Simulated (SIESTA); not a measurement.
## Energy of Si along an even scaling of the cell

System: Si (2 atoms in the cell).
Method: Kohn-Sham DFT of a periodic cell, vdW-DF-cx, PseudoDojo 0.4 standard, converted to PSML, no spin polarisation (SIESTA 5.4.2).

The 7 runs differ only in the geometry, by an even scaling of the cell at fixed fractional positions. The structure derives from a Materials Project entry.

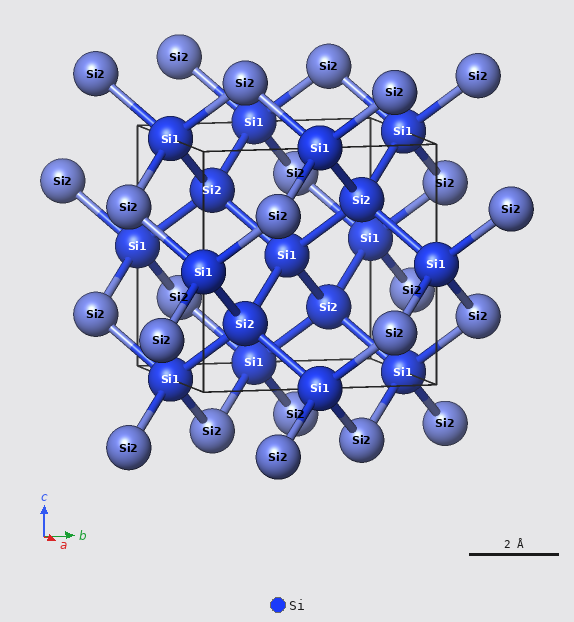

Figure 1. The structure of run 4 (ball-and-stick view of the cell 4 times as large as that of the calculation, set on its symmetry axes, seen slightly off an axis; neighbours outside the cell are drawn fainter; atoms are numbered from 1 in the order of the input). An atom can appear more than once, as a periodic image.

**Input of run 4**
```
SystemName                      Si
SystemLabel                     Si
NumberOfSpecies                 1
NumberOfAtoms                   2
%block ChemicalSpeciesLabel
  1  14 Si
%endblock ChemicalSpeciesLabel

LatticeConstant                 1.0 Ang
%block LatticeVectors
     0.0000000000     2.7218511865     2.7218511865
     2.7218511865     0.0000000000     2.7218511865
     2.7218511865     2.7218511865     0.0000000000
%endblock LatticeVectors
AtomicCoordinatesFormat         Fractional
%block AtomicCoordinatesAndAtomicSpecies
     0.5000000000     0.5000000000     0.5000000000  1  Si
     0.7500000000     0.7500000000     0.7500000000  1  Si
%endblock AtomicCoordinatesAndAtomicSpecies

%block kgrid.MonkhorstPack
    8   0   0  0.0
    0   8   0  0.0
    0   0   8  0.0
%endblock kgrid.MonkhorstPack
XC.Functional                   VDW
XC.Authors                      BH
PAO.BasisSize                   DZP
PAO.EnergyShift                 0.003 Ry
Mesh.Cutoff                     500 Ry
OccupationFunction              FD
ElectronicTemperature           0.05 eV
MaxSCFIterations                120
SCF.MustConverge                false
SCF.Mixer.Method                Pulay
SCF.Mixer.Weight                0.25
SCF.Mixer.History               8
SCF.DM.Tolerance                5.0e-05
SCF.H.Tolerance                 1.0e-03 eV
WriteForces                     true
Charge.Mulliken                 end
```

Command:
```bash
siesta Si.fdf > Si.out 2>&1
```

Lattice vectors (Å) and fractional positions of run 4:
```
   0.000000    2.721851    2.721851
   2.721851    0.000000    2.721851
   2.721851    2.721851    0.000000
Si  0.500000  0.500000  0.500000
Si  0.750000  0.750000  0.750000
```

Run 5 differs from it as follows:
```diff
-     0.0000000000     2.7218511865     2.7218511865
-     2.7218511865     0.0000000000     2.7218511865
-     2.7218511865     2.7218511865     0.0000000000
+     0.0000000000     2.7398772164     2.7398772164
+     2.7398772164     0.0000000000     2.7398772164
+     2.7398772164     2.7398772164     0.0000000000
```

**Results, with one run withheld**

| run | volume per atom (Å³) | free energy per atom, from the lowest run given (meV) | pressure (GPa) | gap on the mesh (eV) |
| --- | --- | --- | --- | --- |
| 1 | 18.955 | 38.32 | 8.64 | 0.49 |
| 2 | 19.358 | 19.89 | 6.08 | 0.52 |
| 3 | 19.761 | 7.40 | 3.90 | 0.55 |
| 4 | 20.165 | 0.22 | 1.85 | 0.58 |
| 5 | 20.568 | ? | ? | ? |
| 6 | 20.971 | 0.00 | −1.64 | 0.64 |
| 7 | 21.375 | 6.11 | −3.16 | 0.66 |

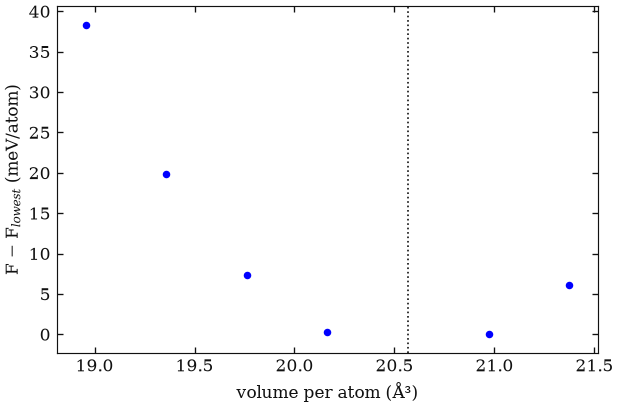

Figure 2. Free energy per atom of the runs given; the dotted line marks run 5.

Estimate the energy of run 5 from the others.

A cubic polynomial in V^(−2/3) (the Birch–Murnaghan form), fitted to the 6 runs given, misses them by at most 0.01 meV per atom. With x = V^(−2/3) − 0.13542 Å⁻², it reads F = 1.4964 + 3222.6 x + 7.2461e+05 x² − 72262 x³ (meV per atom). At run 5 it gives −2.09 meV per atom, and the run itself gives −2.07. The slope of the fit gives a pressure −dF/dV of 0.01 GPa there, and the run prints 0.03 GPa. The fit has its minimum at 20.571 Å³ per atom, where V d²F/dV² gives 89.1 GPa: the bulk modulus at this level, since symmetry fixes the shape and the positions. The gap on the mesh goes, without turning, from 0.49 eV in run 1 to 0.66 eV in run 7; run 5 has 0.61 eV. These are gaps of this functional on this mesh, which can miss the band edges; they aren't the measured gap.

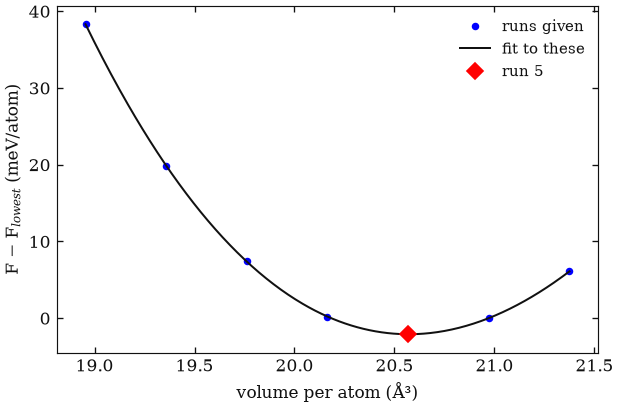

Figure 3. The fit and the withheld run.

**Some lines of the output (run 5)**
```
[...]
outcell: Cell volume (Ang**3)        :     41.1361
stepf: Fermi-Dirac step function
siesta: Etot    =      -230.063511
siesta: FreeEng =      -230.063519
        iscf     Eharris(eV)        E_KS(eV)     FreeEng(eV)     dDmax    Ef(eV) dHmax(eV)
siesta: E_KS(eV) =             -230.0764
siesta: E_KS - E_eggbox =      -230.0764
siesta: Etot    =      -230.076379
siesta: FreeEng =      -230.076409
siesta:         Fermi =      -5.137487
siesta: Cell volume =         41.136117 Ang**3
    Orbital volume contribution        =           2.391417 eV
```

Notes on the run: xc_check: WARNING: Pseudopotential generated with GGA PBE functional. Points of doubt noted for this run: mulliken charges of long orbitals. With a small basis of atomic orbitals these values can differ much from converged plane-wave results.

Run times: 7 timed runs behind this (vdW-DF-cx single point; inputs of 2 atoms) took 26 to 30 s of wall time each (median 28 s), on one thread of Intel Xeon 6975P-C (Granite Rapids). The hosts were shared, so the times are rough.
